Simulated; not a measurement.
# Calculations on BaC2

Part 1: A change

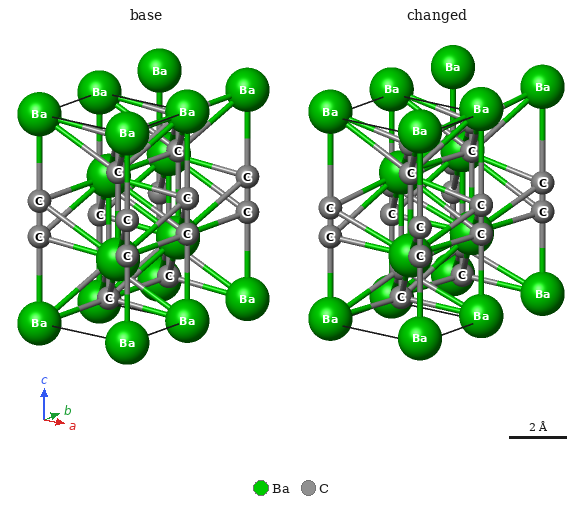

Left: a symmetric starting cell of BaC2. Right: the same structure after one change, at the same scale. A ball-and-stick model of the conventional cell (3 times the calculation's cell), repeated 1 × 2 × 1 with one cell outlined, seen slightly off an axis. Lengths and directions refer to the drawn axes.

Level of theory: DFT PBE, scalar-relativistic, plane waves, PAW. Set-up: plane-wave cutoff 420 eV; k-point mesh 9 × 9 × 9; occupations gaussian; smearing width 0.02 eV; no spin polarisation.

Question: What was changed?

Answer: The cell is strained by −1.0 % along c and +2.0 % across it (volume +3.0 %) and atoms are displaced by up to 0.19 Å (root mean square over those that move 0.15 Å) relative to the cell: Ba 0.17 Å along +c. No relaxation follows. The starting cell wasn't computed here and needn't be at equilibrium, so pressure and forces aren't due to the change alone.

Question: And its effect?

Answer: The pressure is 29.5 GPa (not all of it need come from the change, since the unchanged cell can be under pressure at this level too). The principal stresses (compression positive) are 95.3 GPa along c and −3.3 GPa across it. The largest forces, 36 eV/Å, act on 2 C atoms of the calculation's cell. The forces point partly back along the displacements (cosine −0.62). Among the bonded contacts that change: Ba–C 3.087 → 2.927 to 3.425 Å, C–C 1.267 → 1.031 Å, Ba–C 3.559 → 3.428 to 3.673 Å. The space group (tolerance 0.01 Å) goes from R-3m (No. 166) to R3m (No. 160).

Part 2: A change

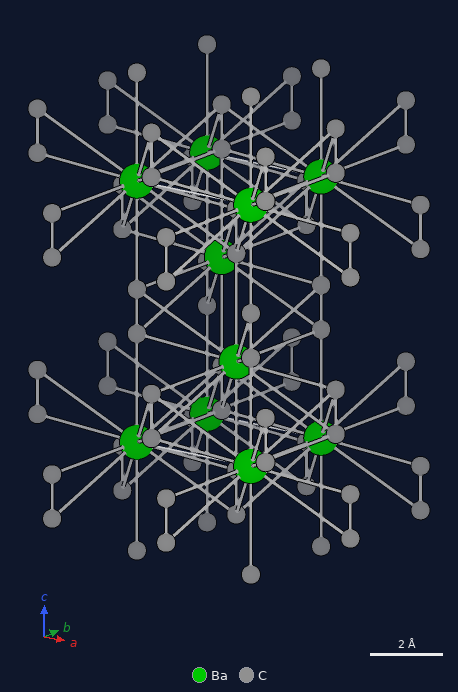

Reference structure: a symmetric starting cell of BaC$_{2}$. A ball-and-stick model of the conventional cell (3 times the calculation's cell), seen slightly off an axis. Lengths and directions refer to the drawn axes.

The calculation used DFT PBE, scalar-relativistic, plane waves, PAW. (plane-wave cutoff 420 eV; k-point mesh 9 × 9 × 9; occupations gaussian; smearing width 0.02 eV; no spin polarisation)

The variant: The cell is strained by +0.8 % along c and −2.2 % across it (volume −3.7 %) and the C atoms are displaced by 0.19 Å relative to the cell. No relaxation follows. The starting cell wasn't computed here and needn't be at equilibrium, so pressure and forces aren't due to the change alone.

### Predict the response.

Near-neighbour distances before and after: C–C 1.267 → 1.647 Å, Ba–C 3.087 → 2.934 to 2.988 Å, Ba–C 3.559 → 3.613 Å. The space group stays R-3m (No. 166). The pressure is −10.5 GPa (not all of it need come from the change, since the unchanged cell can be under pressure at this level too). The principal stresses (compression positive) are −36.5 GPa along c and 2.5 GPa across it. The largest forces, 9 eV/Å, act on 2 C atoms of the calculation's cell. The forces point straight back along the displacements (cosine −1.00).

The changed structure in the same view:

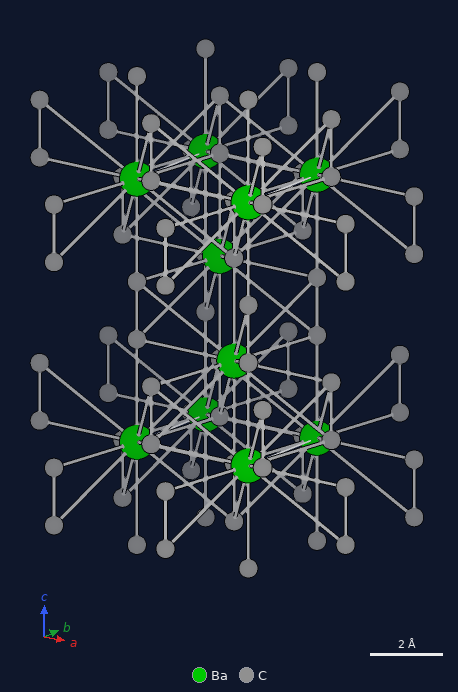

Part 3: Distortion

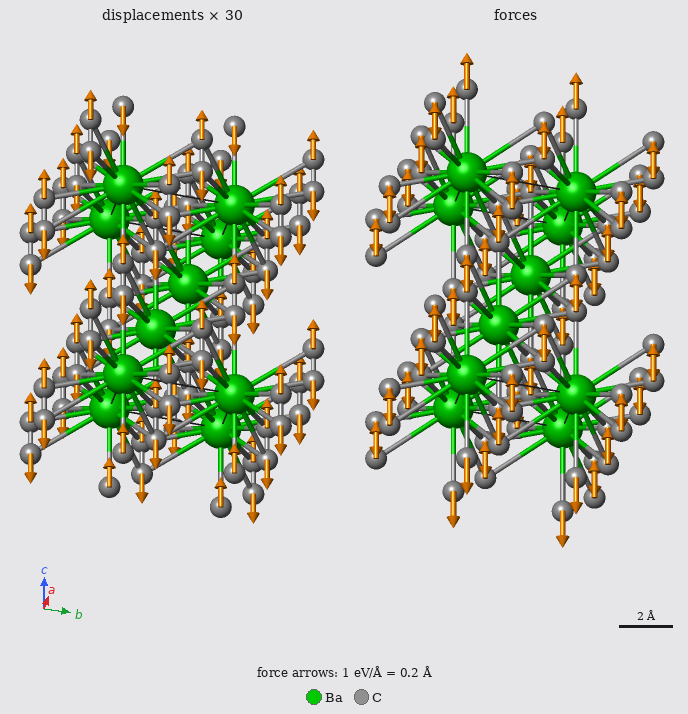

Left: a symmetric starting cell of BaC2, with orange arrows for the displacements applied to it (without the part that the change of the cell carries along). Right: the displaced structure with the computed forces. Besides, the cell is strained by +7.1 % along c and −2.0 % across it (volume +2.9 %). Style: ball-and-stick. Shown: the conventional cell (3 times the calculation's cell), from a free direction. Lengths and directions refer to the drawn axes.

Level of theory: DFT PBE, scalar-relativistic, plane waves, PAW. (plane-wave cutoff 420 eV; k-point mesh 9 × 9 × 9; occupations gaussian; smearing width 0.02 eV; no spin polarisation)

> Where do the forces point?

The C atoms are displaced by 0.04 Å relative to the cell. No relaxation follows. The starting cell wasn't computed here and needn't be at equilibrium, so pressure and forces aren't due to the change alone. Some distances before and after: Ba–C 3.087 → 3.028 to 3.274 Å, C–C 1.267 → 1.435 Å, Ba–C 3.559 → 3.604 Å. The space group stays R-3m (No. 166). The pressure is −10.1 GPa (not all of it need come from the change, since the unchanged cell can be under pressure at this level too). The principal stresses (compression positive) are −30.3 GPa along c and 0.1 GPa across it. The largest forces, 7.3 eV/Å, act on 2 C atoms of the calculation's cell. The forces point straight back along the displacements (cosine −1.00).

Timing: 3 timed runs behind this (PBE single point; inputs of 3 atoms) took 7.9 to 16 s of wall time each, on one thread (processor not recorded). Launch command: `dft run input.yaml --threads 1 --pin off --max-ram 1331MiB --backend cpu --events-out ev --progress --plain --runs-dir out`. The program was a development build.
